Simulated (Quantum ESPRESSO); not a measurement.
## HfC: 7 runs along one coordinate

System: HfC (Fm-3m, 2 atoms in the cell).
Method: Kohn-Sham DFT of a periodic cell, PBEsol, GBRV 1.5 PBEsol, no spin polarisation (Quantum ESPRESSO 7.5).

The 7 runs differ only in the geometry, by an even scaling of the cell at fixed fractional positions. The structure derives from an entry of the Crystallography Open Database.

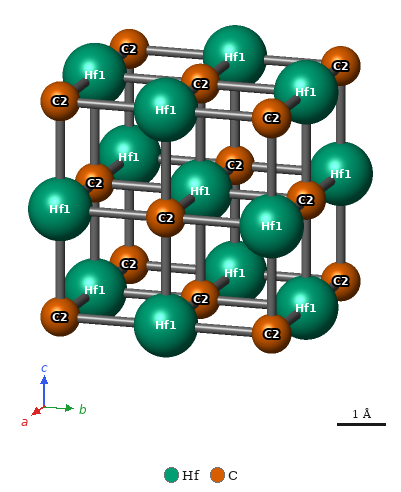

Figure 1. The structure of run 4 (ball-and-stick view of the cell 4 times as large as that of the calculation, set on its symmetry axes, seen slightly off an axis; atoms are numbered from 1 in the order of the input). An atom can appear more than once, as a periodic image.

## Input file of run 4
```
&CONTROL
  calculation = 'scf'
  prefix = 'pwscf'
  outdir = './tmp'
  pseudo_dir = './pseudo'
  tprnfor = .true.
  tstress = .true.
  disk_io = 'low'
/
&SYSTEM
  ibrav = 0
  nat = 2
  ntyp = 2
  ecutwfc = 45
  ecutrho = 360
  nbnd = 14
  occupations = 'smearing'
  smearing = 'fd'
  degauss = 0.00367493
/
&ELECTRONS
  conv_thr = 4d-10
  electron_maxstep = 120
  mixing_beta = 0.5
/
ATOMIC_SPECIES
Hf   178.4900 hf_pbesol_v1.uspp.F.UPF
C     12.0110 c_pbesol_v1.2.uspp.F.UPF
CELL_PARAMETERS angstrom
   0.0000000000    2.3250000000    2.3250000000
   2.3250000000    0.0000000000    2.3250000000
   2.3250000000    2.3250000000    0.0000000000
ATOMIC_POSITIONS crystal
Hf     0.5000000000    0.5000000000    0.5000000000
C      0.0000000000    0.0000000000    0.0000000000
K_POINTS automatic
10 10 10 0 0 0
```

## File pp_density.in of run 4
```
&INPUTPP
  prefix = 'pwscf'
  outdir = './tmp'
  filplot = 'density.dat'
  plot_num = 0
/
&PLOT
  nfile = 1
  filepp(1) = 'density.dat'
  iflag = 3
  output_format = 6
  fileout = 'density.cube'
/
```

## File pp_potential.in of run 4
```
&INPUTPP
  prefix = 'pwscf'
  outdir = './tmp'
  filplot = 'potential.dat'
  plot_num = 11
/
&PLOT
  nfile = 1
  filepp(1) = 'potential.dat'
  iflag = 3
  output_format = 6
  fileout = 'potential.cube'
/
```

Command:
```bash
OMP_NUM_THREADS=1 mpirun -n 2 pw.x -nk 2 -in pw.in > pw.out
OMP_NUM_THREADS=1 mpirun -n 1 pp.x -in pp_density.in > pp_density.out
OMP_NUM_THREADS=1 mpirun -n 1 pp.x -in pp_potential.in > pp_potential.out
```

Run 5 has the same physical settings and fractional positions; its lattice vectors (Å) are:
```
   0.000000    2.340398    2.340398
   2.340398    0.000000    2.340398
   2.340398    2.340398    0.000000
```

## Results, with one run withheld

```csv
run,volume per atom (Å³),"free energy per atom, from the lowest run given (meV)",pressure (GPa)
1,11.814,13.34,9.71
2,12.065,2.27,3.83
3,12.317,0.00,−1.49
4,12.568,5.69,−6.29
5,12.819,?,?
6,13.071,37.82,−14.52
7,13.322,62.95,−18.04
```

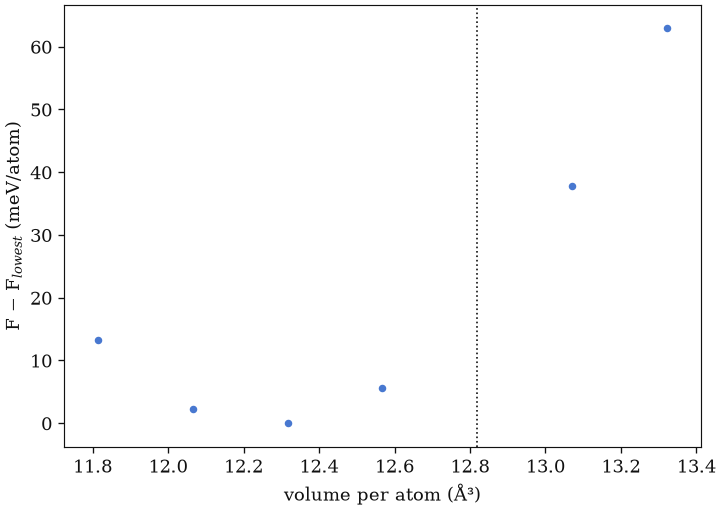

Figure 2. Free energy per atom of the runs given; the dotted line marks run 5.

Estimate the energy of run 5 from the others.

A cubic polynomial in V^(−2/3) (the Birch–Murnaghan form), fitted to the 6 runs given, misses them by at most 0.02 meV per atom. With x = V^(−2/3) − 0.18559 Å⁻², it reads F = 3.6232 − 3068 x + 6.1401e+05 x² + 33106 x³ (meV per atom). At run 5 it gives 18.48 meV per atom, and the run itself gives 18.50. The slope of the fit gives a pressure −dF/dV of −10.31 GPa there, and the run prints −10.61 GPa. The two needn't agree exactly: the fit is approximate, and the printed stress carries an error of its own. The fit has its minimum at 12.259 Å³ per atom, where V d²F/dV² gives 252 GPa: the bulk modulus at this level, since symmetry fixes the shape and the positions.

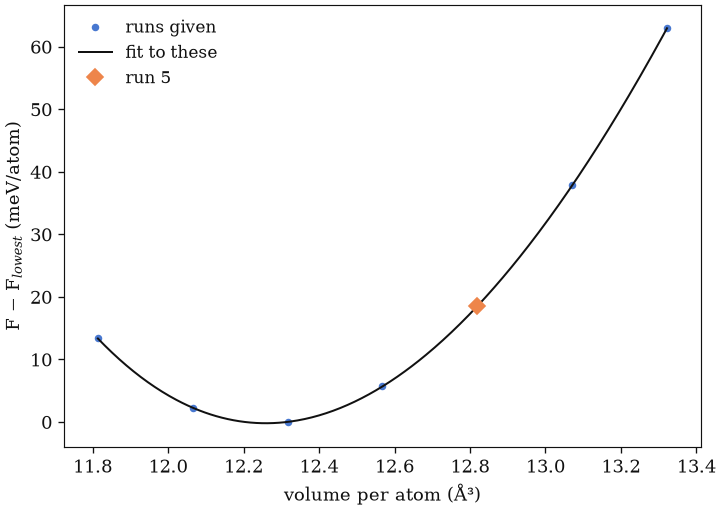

Figure 3. The fit and the withheld run.

## Some lines of the output (run 5)
```
[...]
     number of k points=    47  Fermi-Dirac smearing, width (Ry)=  0.0037
     total energy              =    -169.49345102 Ry
     total energy              =    -170.06883503 Ry
     total energy              =    -170.14762721 Ry
     total energy              =    -170.15548023 Ry
     total energy              =    -170.15565645 Ry
     total energy              =    -170.15567774 Ry
     total energy              =    -170.15567817 Ry
     total energy              =    -170.15567824 Ry
     the Fermi energy is    15.0832 ev
!    total energy              =    -170.15567825 Ry
     The total energy is F=E-TS. E is the sum of the following terms:
     Computing stress (Cartesian axis) and pressure
          total   stress  (Ry/bohr**3)                   (kbar)     P=     -106.13
```

Notes on the run: negative rho. Spin–orbit coupling is left out, which matters for Hf.

Timing: 7 timed runs behind this (PBEsol single point; inputs of 2 atoms) needed 5.6 to 13 s of wall time each (median 7.2 s), on 2 MPI ranks of Arm Neoverse V2 or Intel Xeon Platinum 8375C (Ice Lake). The hosts were shared with other jobs.
